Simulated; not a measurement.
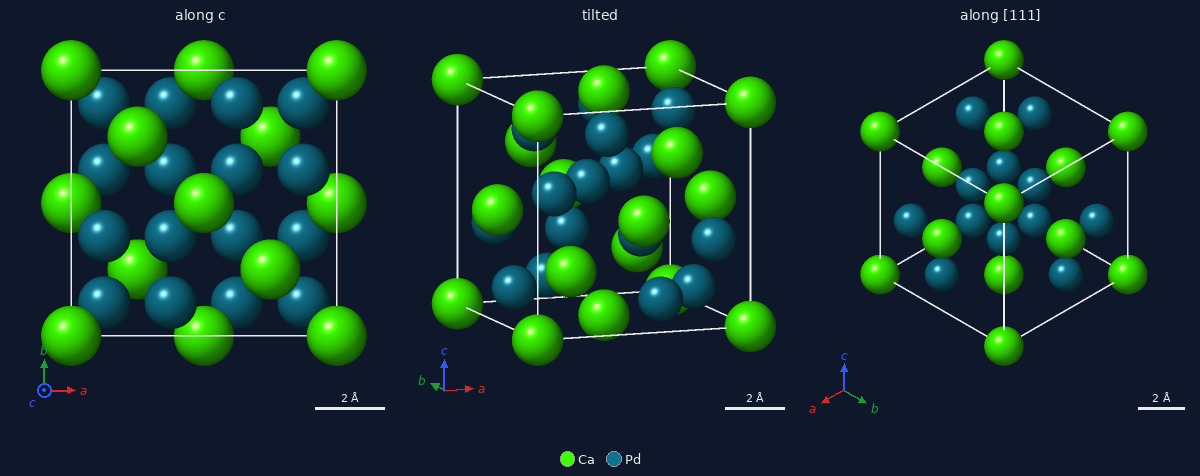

The crystal in a spheres-only representation, seen along the c axis, slightly off an axis and along [111]. The frame is the conventional unit cell; atoms at its boundary are shown with their periodic copies.

Q: What is the chemical formula?

A: CaPd2. The cell holds 8 Ca, 16 Pd, counting shared atoms by their share.

Q: State the lattice type.

A: Face-centred cubic.

Q: Space group?

A: Fd-3m (No. 227), with Ca on 8a and Pd on 16d.

Q: Give the prototype.

A: Cubic Laves phase (C15, MgCu₂ type).

It goes back to a structure listed in the Materials Project. The picture shows the end point of a geometry optimisation with DFT PBE, scalar-relativistic, plane waves, PAW.

Run time: the PBE cell relaxation behind this (6 atoms in its input) needed 45 s (wall time) on one thread of Intel Xeon Platinum 8488C (Sapphire Rapids). The host was shared, and the program was a development build.
